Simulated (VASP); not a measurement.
System: C, space group P6_3/mmc (No. 194).

Starting cell:
```xyz
4
Lattice="2.5039 0.0000 0.0000 -1.2519 2.1684 0.0000 0.0000 0.0000 4.1698" Properties=species:S:1:pos:R:3 pbc="T T T"
C     1.2519    0.7228    3.9081
C     0.0000    1.4456    1.8232
C     1.2519    0.7228    2.3466
C     0.0000    1.4456    0.2617
```

Computed with VASP 6.6.1: plane-wave DFT, no spin polarisation; energies at scaled volumes of the given cell, shape and fractions fixed, counted from the fit's minimum, third-order Birch-Murnaghan fit. Level: r2SCAN.

- k mesh: 10×10×6
- occupations: Gaussian
- smearing width: 0.02 eV
- potentials: VASP PAW PBE potentials, recommended
- wave cutoff: 520 eV

Describe the result: the energy and pressure against volume. The volume takes the values 5.4335, 5.5467, 5.6599, 5.7731, 5.8863 Å³/atom.

A third-order Birch–Murnaghan fit gives V0 = 5.67 Å³/atom, B0 = 451 GPa and B′ = 3.7. The energy is 15.27 meV/atom at volume 5.4335 Å³/atom and 10.61 meV/atom at 5.8863 Å³/atom; the lowest computed point is at volume 5.6599 Å³/atom (0.04 meV/atom). The pressure falls from 20.75 GPa at volume 5.4335 Å³/atom to −15.81 GPa at 5.8863 Å³/atom, and changes sign near 5.67 Å³/atom.

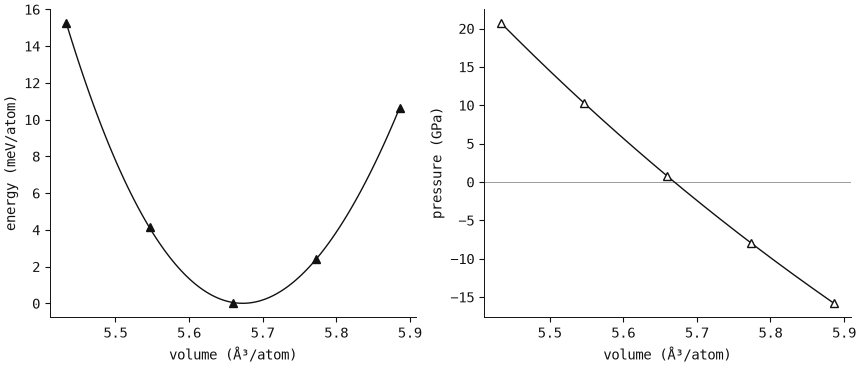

Keep in mind: the atomic fractions, and in a volume scan the shape, are frozen while scaling, which makes layered, chain and framework solids too stiff.

Run times: 6 timed runs behind this (r2SCAN equation of state; inputs of 4 atoms) took 27 s to 2.5 min of wall time each (median 31 s), on 2 MPI ranks of Intel Xeon Platinum 8259CL (Skylake/Cascade Lake). Launch command: `mpirun -np 2 vasp_std > vasp.out`. The hosts were shared, so the times are rough.
